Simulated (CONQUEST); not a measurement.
**GeSe: density-of-states run**

GeSe (Fm-3m, 4 atoms in the cell), computed with Kohn-Sham DFT of a periodic cell, LDA-VWN, PseudoDojo NC LDA, no spin polarisation (CONQUEST 1.3).

The structure derives from a Materials Project entry.

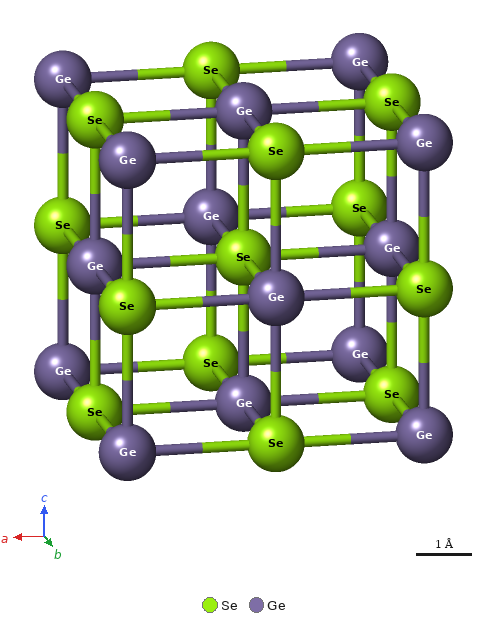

Fig. 1: The structure (ball-and-stick view of the cell 2 times as large as that of the calculation, set on its symmetry axes, seen at an oblique angle). Near neighbours in the crystal (not all of them lie inside the picture): Se has 6 Ge at 2.81 Å; Ge has 6 Se at 2.81 Å.

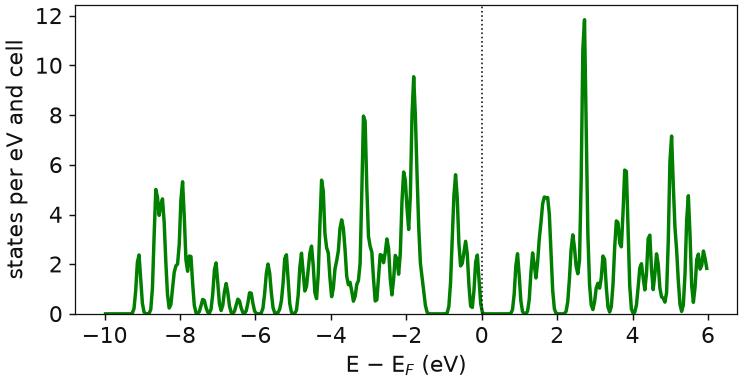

Fig. 2: Density of states from the levels on the mesh of the run, whose fine structure reflects that mesh, with energies from the Fermi level of the run. At the top of the window the curve may fall because the computed bands end.

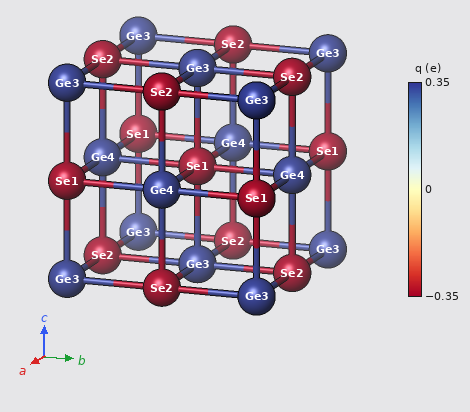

Fig. 3: Mulliken charges, as the colour of each atom (ball-and-stick view of the cell 2 times as large as that of the calculation, set on its symmetry axes, seen slightly off an axis; atoms are numbered from 1 in the order of the input). By element: Se −0.34 and Ge +0.34 e.

The input that produced these results follows, with the program's output.

The input:
```
IO.Title GeSe
IO.Coordinates coords.dat
IO.FractionalAtomicCoords T
IO.Iprint 2
IO.Iprint_init 1
General.NumberOfSpecies 2
General.PseudopotentialType hamann
General.FunctionalType -1007
General.DifferentFunctional T
AtomMove.TypeOfRun static
AtomMove.FullStress T
Grid.GridCutoff 80
DM.SolutionMethod diagon
Diag.MPMesh T
Diag.GammaCentred T
Diag.MPMeshX 4
Diag.MPMeshY 4
Diag.MPMeshZ 3
Diag.kT 0.00734986
minE.SCTolerance 1e-6
Diag.SmearingType 1
Diag.MPOrder 2
SC.MaxIters 100
IO.AtomChargeOutput T
IO.writeDOS T
IO.write_proj_DOS T
%block ChemicalSpeciesLabel
1 78.960 Se
2 72.610 Ge
%endblock
```

Command:
```bash
Conquest, then PostProcessCQ with the Process lines added to Conquest_input
```

The program's output:
```
Simulation cell dimensions:     7.5055 a0 x     7.5055 a0 x    10.6144 a0

      Atomic coordinates (a0)
         Atom         X         Y         Z  Species
            1    0.0000    0.0000    5.3072        1
            2    3.7528    3.7528    0.0000        1
            3    0.0000    0.0000    0.0000        2
            4    3.7528    3.7528    5.3072        2

         Monkhorst-Pack mesh:   4 x   4 x   3 gamma-centred
        This calculation includes non-local pseudopotentials,
         with a maximum core radius of      7.01066423

    Job title: GeSe
    Job to be run: static calculation

    Ground state search:
      Support functions represented with PAO basis
      1:1 PAO to SF mapping
      Non-spin-polarised electrons
      Solving for the K matrix using diagonalisation
      Using order  2 Methfessel-Paxton smearing

    Integration grid size:     32 x   32 x   48

    Integration grid spacing:  0.235 a0 x 0.235 a0 x 0.221 a0

    Number of species:  2
    --------------------------------------------------------
    |   #  mass (au)  Charge (e)  SF Rad (a0)  NSF  Label  |
    --------------------------------------------------------
    |   1     78.960      16.000        6.802   13  Se     |
    |   2     72.610      14.000        7.271   13  Ge     |
    --------------------------------------------------------
          SCF tolerance:                 0.00000100
          SCF iterations:               100

    LibXC version:  6. 2. 2
    Using the LDA functional Slater exchange
    Using the LDA functional Vosko, Wilk & Nusair (VWN5)

           radial cut-off to be used is taken to be max PAO cut-off radius for this species:    6.366323

           greatest ang. mom. for making density from PAOs:  2

           radial cut-off to be used is taken to be max PAO cut-off radius for this species:    7.010664

           greatest ang. mom. for making density from PAOs:  2
    Minimum blocs/proc is      768. Maximum blocs/proc is      768
    set_atom_dens: In set_atomic_density, electrons :      60.000000000000
 matrix_size & matrix_size_padH =           52          52

    Screened ion int: energy:    -325.771070382170 Ha

    new_SC_potl: Starting.  Tolerance:  0.10000E-05

    PulayMixSC: Starting Pulay mixing, A_up =  0.500 A_dn =  0.500
    PulayMixSC: Spin non-polarised calculation.
          Harris-Foulkes Energy            :      -420.814604826398067 Ha
          GroundState Energy (kT --> 0)    :      -420.814562261868787 Ha
          Free Energy (E-TS)               :      -420.814548073692322 Ha
          DFT Total Energy                 :      -420.797174944366759 Ha
          Total number of electrons        :        60.000000000000114
    PulayMixSC: Pulay iteration     1 residual:              0.79136E-03
          Harris-Foulkes Energy            :      -420.807652574541976 Ha
          GroundState Energy (kT --> 0)    :      -420.807627509921986 Ha
          Free Energy (E-TS)               :      -420.807619155048656 Ha
          DFT Total Energy                 :      -420.806221015402002 Ha
          Total number of electrons        :        60.000018283409574
    PulayMixSC: Pulay iteration     2 residual:              0.29743E-03
          Harris-Foulkes Energy            :      -420.807051125819441 Ha
          GroundState Energy (kT --> 0)    :      -420.807022603645180 Ha
          Free Energy (E-TS)               :      -420.807013096253797 Ha
          DFT Total Energy                 :      -420.806980131656644 Ha
          Total number of electrons        :        60.000025595918530
    PulayMixSC: Pulay iteration     3 residual:              0.11263E-03
          Harris-Foulkes Energy            :      -420.806993775701585 Ha
          GroundState Energy (kT --> 0)    :      -420.806965949231255 Ha
          Free Energy (E-TS)               :      -420.806956673741183 Ha
          DFT Total Energy                 :      -420.806992458179934 Ha
          Total number of electrons        :        60.000035293344020
    PulayMixSC: Pulay iteration     4 residual:              0.97181E-05
          Harris-Foulkes Energy            :      -420.806993601210479 Ha
          GroundState Energy (kT --> 0)    :      -420.806965579381142 Ha
          Free Energy (E-TS)               :      -420.806956238771363 Ha
          DFT Total Energy                 :      -420.806993086965520 Ha
          Total number of electrons        :        60.000034591322901
    PulayMixSC: Pulay iteration     5 residual:              0.41063E-05
          Harris-Foulkes Energy            :      -420.806993006764515 Ha
          GroundState Energy (kT --> 0)    :      -420.806965078893768 Ha
          Free Energy (E-TS)               :      -420.806955769603519 Ha
          DFT Total Energy                 :      -420.806993006756556 Ha
          Total number of electrons        :        60.000035454427213
    PulayMixSC: Pulay iteration     6 residual:              0.46214E-07
    PulayMixSC: Reached SCF tolerance of  0.46214E-07 after      6 iterations
      | Number of electrons      =        60.000035
      |* band energy as 2Tr[K.H] =       -67.502385389694638 Ha
      |  screened ion-ion energy =      -325.771070382169910 Ha
      |  Ha correction           =         0.297482829301723 Ha
      |  XC correction           =       -27.831020215212270 Ha
      | GS Energy with kT -> 0   =      -420.806965078893768 Ha
      | Free Energy as E-TS      =      -420.806955769603519 Ha
      |* Harris-Foulkes energy   =      -420.806993006764515 Ha
      |* DFT total energy        =      -420.806993006756556 Ha
      |  estimated accuracy      =        -0.000000000007958 Ha
    get_E_and_F: Change in energy during last step of electronic optimisation:  0.59445E-06

    BIBLIOGRAPHY: Please consider citing the following references in the conquest.bib file

    CONQUEST:         Bowler2002pt, Miyazaki2004, Nakata2020
    Basis:            Bowler2019
    DM:               Bowler:2006xr
    Pseudopotentials: Hamann2013, Bowler2019
    XC references from LibXC:
      P. A. M. Dirac.,  Math. Proc. Cambridge Philos. Soc. 26, 376 (1930)

    Warnings written to file Conquest_warnings; please check
```

File coords.dat:
```
    7.5055258733     0.0000000000     0.0000000000
    0.0000000000     7.5055258733     0.0000000000
    0.0000000000     0.0000000000    10.6144164833
4
  0.0000000000   0.0000000000   0.5000000000 1 T T T
  0.5000000000   0.5000000000   0.0000000000 1 T T T
  0.0000000000   0.0000000000   0.0000000000 2 T T T
  0.5000000000   0.5000000000   0.5000000000 2 T T T
```

Results in brief:

- outcome: converged
- space group (tolerance 0.01 Å): Fm-3m (225)
- electrons treated: 60
- free energy: −11450.7406 eV
- Fermi energy of the self-consistent step: −4.553 eV
- gap on the k-point mesh: 1.07 eV
- hardware: 1 thread of Intel Xeon (Granite Rapids), 64 GiB of memory available, shared host
- wall time: 6.9 s
- peak memory: 0.24 GiB

Remarks:

Further notes kept with the run: read_and_write: Functional in input file differs to pseudopotential but proceeding: -1007 -1012. Points of doubt noted for this run: small atomic basis.
